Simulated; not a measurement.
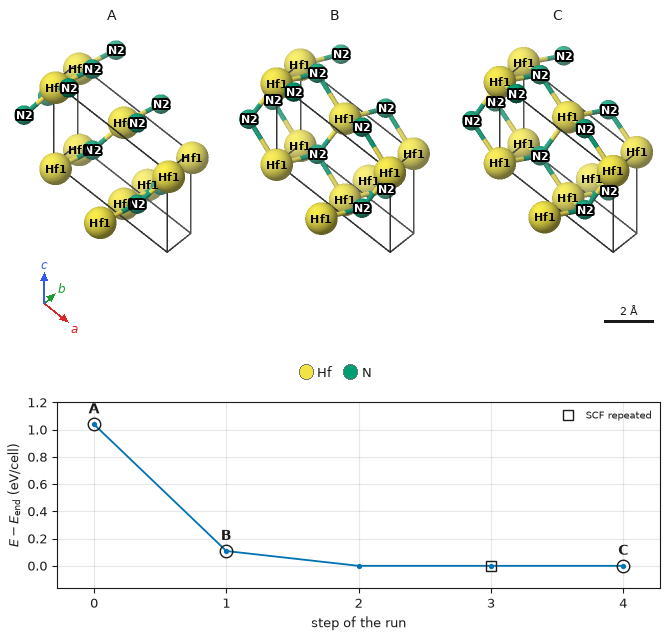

Frames of a relaxation of solid HfN (set up in P1), marked on the history of the run. A ball-and-stick model of the conventional cell (2 times the calculation's cell), seen slightly off an axis. Lengths and directions refer to the drawn axes.

Case: all atoms moved at random, sigma 0.4 Å for each component; relaxed back.

The calculation used an electronic-structure code, DFT r2SCAN, scalar-relativistic, plane waves, PAW. Set-up: plane-wave cutoff 500 eV; k-point mesh 12 × 12 × 12; occupations gaussian; smearing width 0.15 eV; no spin polarisation; atoms relaxed in a fixed cell; force threshold 0.01 eV/Å; at most 80 steps.

**What happens along the run?**

Over 3 accepted moves (4 points after the start) the energy falls by 1.039 eV per cell of the calculation. The largest force component goes from 2.9 to 0.0008 eV/Å. 1 step only repeated the SCF at the same geometry. The largest moves, 0.24 Å, are those of Hf1 and N2. Hf1 goes along [−1 0 3]. Largest moves by element: Hf 0.24 Å, N 0.24 Å. The cell doesn't change. Among the contacts that change: Hf1–N2 2.587 → 2.118 Å, Hf1–N2 (another image) 1.858 → 2.118 Å, Hf1–N2 (another image) 2.093 → 2.118 Å. New near contacts form, among them: Hf1–N2 (2.59 → 2.12 Å). Among the angles between lasting bonds that change: N2–Hf1–N2 122.1° → 109.5°, Hf1–N2–Hf1 122.1° → 109.5°. The space group (tolerance 0.01 Å) goes from Cm (No. 8) to F-43m (No. 216). The run took 4.8 min on 2 threads of Intel(R) Xeon(R) Platinum 8259CL CPU @ 2.50GHz (Skylake/Cascade Lake), with other jobs on the host, peak memory 1.1 GiB. From step 0 to 1: Hf and N atoms move most (0.19 Å), energy −0.930 eV per cell of the calculation. From step 1 to 4: Hf and N atoms move most (0.07 Å), energy −0.109 eV per cell of the calculation.

```
step  E − E(0), meV/atom  largest force component, eV/Å                         note
   0                0.00                         2.9383                             
   1             -465.10                         1.2096                             
   2             -519.47                         0.0111                             
   3             -519.47                         0.0111  same geometry, SCF repeated
   4             -519.48                         0.0008
```
